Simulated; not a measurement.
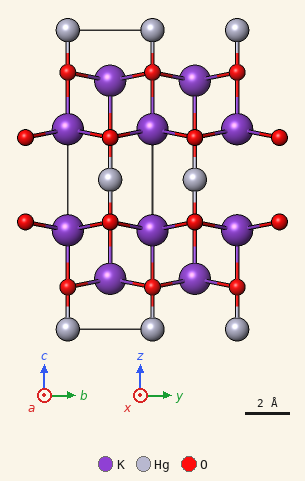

Solid K2HgO2 (I4/mmm): the ratio of the cell's length along z to its lengths across, counted as 1 for the reference, is changed at fixed volume (a c/a path), with the atoms kept at their fractional coordinates. x, y and z are the Cartesian axes of the input. The picture shows the reference cell. A ball-and-stick model of the conventional cell (2 times the calculation's cell), repeated 2 × 2 × 1 with one cell outlined, seen along the a axis. Lengths and directions refer to the drawn axes.

Computed with DFT PBEsol, scalar-relativistic, plane waves, PAW. (plane-wave cutoff 420 eV; k-point mesh 12 × 12 × 12; occupations gaussian; smearing width 0.05 eV; no spin polarisation). Energies (free energies at the smearing named) are counted from the cell as listed in its source, which wasn't relaxed.

```
K Hg O
1.0
    -1.96400    1.96400    6.94000
     1.96400   -1.96400    6.94000
     1.96400    1.96400   -6.94000
K Hg O
2 1 2
Direct
  0.33100 0.33100 0.00000
  0.66900 0.66900 0.00000
  0.00000 0.00000 0.00000
  0.14100 0.14100 0.00000
  0.85900 0.85900 0.00000
```

### Predict the energy profile (the relative ratio: 0.85, 0.92, 1.00, 1.10, 1.20).

| axial ratio over its reference value | ΔE (meV/atom) |
| --- | --- |
| 0.85 | 291.5 |
| 0.92 | 69.4 |
| 1.00 | 0.0 |
| 1.10 | 55.3 |
| 1.20 | 182.5 |

Of the computed points the lowest is at the relative ratio 1.00, 0.0 meV/atom. At the ends of the scan the energy is 291.5 meV/atom (0.85) and 182.5 meV/atom (1.20). The distortion keeps the space group I4/mmm. At the relative ratio 1.20 the cell of the drawing goes a 3.928 → 3.696 Å, b 3.928 → 3.696 Å, c 13.880 → 15.674 Å.

Run times: 5 of the runs behind this (PBEsol single point; inputs of 5 atoms) took 18 to 24 s of wall time each (median 21 s), on one thread (processor not recorded). Launch command: `dft run input.yaml --threads 1 --pin off --max-ram 1228MiB --backend cpu --events-out ev --progress --plain --runs-dir out`. The program was a development build.
